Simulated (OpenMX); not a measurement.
# Energy of As along an even scaling of the cell

System: As (R-3m, 2 atoms in the cell).
Method: Kohn-Sham DFT of a periodic cell, LDA, OpenMX 2013 LDA set, no spin polarisation (OpenMX 3.8.5).

The 7 runs differ only in the geometry, by an even scaling of the cell at fixed fractional positions. The structure derives from an entry of the Crystallography Open Database.

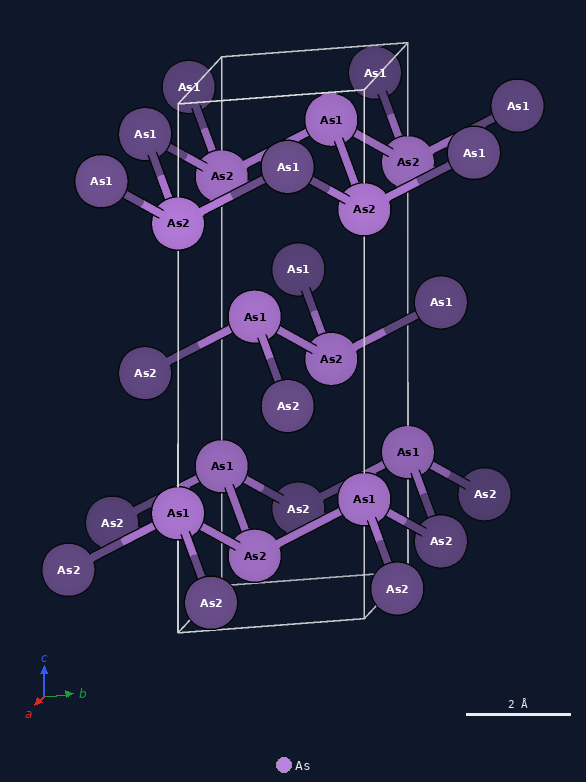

Figure 1. The structure of run 4 (ball-and-stick view of the cell 3 times as large as that of the calculation, set on its symmetry axes, seen slightly off an axis; neighbours outside the cell are drawn fainter; atoms are numbered from 1 in the order of the input). An atom can appear more than once, as a periodic image.

## Input of run 4
```
System.CurrrentDirectory             ./
System.Name                          As
DATA.PATH                            ./DFT_DATA13
level.of.stdout                      1
level.of.fileout                     0
Species.Number                       1
<Definition.of.Atomic.Species
  As  As7.0-s3p2d2           As_CA13
Definition.of.Atomic.Species>

Atoms.Number                         2
Atoms.SpeciesAndCoordinates.Unit     FRAC
<Atoms.SpeciesAndCoordinates
    1  As    0.2260000000    0.2260000000    0.2260000000   7.500  7.500
    2  As    0.7740000000    0.7740000000    0.7740000000   7.500  7.500
Atoms.SpeciesAndCoordinates>

Atoms.UnitVectors.Unit               Ang
<Atoms.UnitVectors
     1.8807968987    1.0858785957    3.5140619945
    -1.8807968987    1.0858785957    3.5140619945
     0.0000000000   -2.1717571915    3.5140619945
Atoms.UnitVectors>

scf.XcType                           LDA
scf.SpinPolarization                 off
scf.ElectronicTemperature            580.226
scf.energycutoff                     500.0
scf.maxIter                          100
scf.EigenvalueSolver                 band
scf.Kgrid                            9 9 9
scf.Mixing.Type                      rmm-diisk
scf.Init.Mixing.Weight               0.05
scf.Min.Mixing.Weight                0.001
scf.Max.Mixing.Weight                0.3
scf.Mixing.History                   25
scf.Mixing.StartPulay                8
scf.criterion                        1.0e-8
scf.stress.tensor                    on
MD.Type                              nomd
Band.dispersion                      on
Band.Nkpath                          9
<Band.kpath
   17   0.000000  0.000000  0.000000    0.500000  0.000000  0.000000  G L
   13   0.500000  0.000000  0.000000    0.500000  0.230325 -0.230325  L B1
   15   0.769675  0.500000  0.230325    0.500000  0.500000  0.500000  B Z
   15   0.500000  0.500000  0.500000    0.000000  0.000000  0.000000  Z G
   21   0.000000  0.000000  0.000000    0.365162  0.000000 -0.365162  G X
    8   0.634838  0.365162  0.000000    0.500000  0.500000  0.000000  Q F
    6   0.500000  0.500000  0.000000    0.634838  0.634838  0.230325  F P1
   13   0.634838  0.634838  0.230325    0.500000  0.500000  0.500000  P1 Z
   11   0.500000  0.000000  0.000000    0.769675  0.365162  0.365162  L P
Band.kpath>
```

Command:
```bash
openmx As.dat -nt 1 > As.std
```

Run 3 has the same physical settings and fractional positions; its lattice vectors (Å) are:
```
   1.868174    1.078591    3.490477
  -1.868174    1.078591    3.490477
   0.000000   -2.157181    3.490477
```

## Results, with one run withheld

```tsv
run	volume per atom (Å³)	free energy per atom, from the lowest run given (meV)
1	20.239	34.58
2	20.669	18.43
3	21.100	?
4	21.530	1.77
5	21.961	0.00
6	22.392	2.30
7	22.822	8.16
```

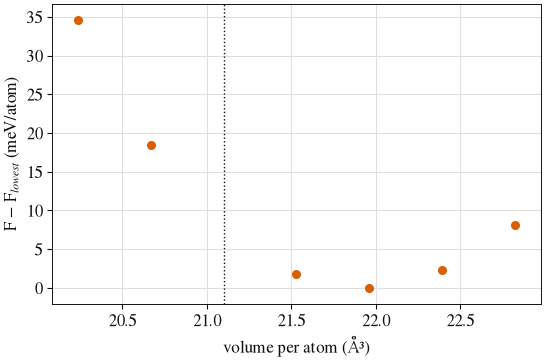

Figure 2. Free energy per atom of the runs given; the dotted line marks run 3.

Estimate the energy of run 3 from the others.

A cubic polynomial in V^(−2/3) (the Birch–Murnaghan form), fitted to the 6 runs given, misses them by at most 0.08 meV per atom. With x = V^(−2/3) − 0.12905 Å⁻², it reads F = 1.3595 + 1946.4 x + 7.094e+05 x² + 2.9615e+05 x³ (meV per atom). At run 3 it gives 7.68 meV per atom, and the run itself gives 7.70. The fit has its minimum at 21.920 Å³ per atom, where V d²F/dV² gives 75 GPa. Cell shape and fractional positions are held, so this is the stiffness under even scaling; the relaxed bulk modulus wasn't computed.

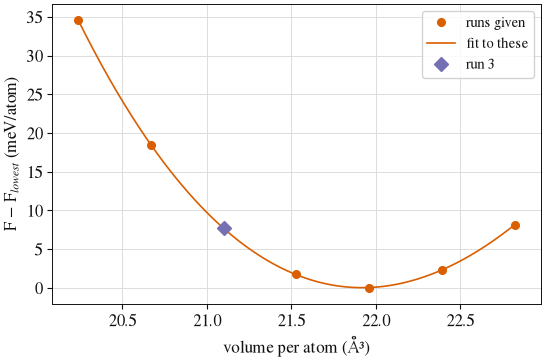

Figure 3. The fit and the withheld run.

## Some lines of the output (run 3)
```
[...]
  Cell_Volume =    284.777993028230 (Bohr^3)
        Total energy (Hartree) at MD = 1
   kloop=0
   kloop=1
   kloop=364
```

Notes: Points of doubt noted for this run: few d functions beyond semicore. With a small basis of atomic orbitals these values can differ much from converged plane-wave results.

Wall time of the runs with 2 atoms in the input: LDA single point (6 runs), 55 to 65 s each; LDA band structure, 66 s. They ran on one thread of Arm Neoverse V2. This isn't a like-for-like benchmark. The hosts were shared with other jobs, which can slow a run.
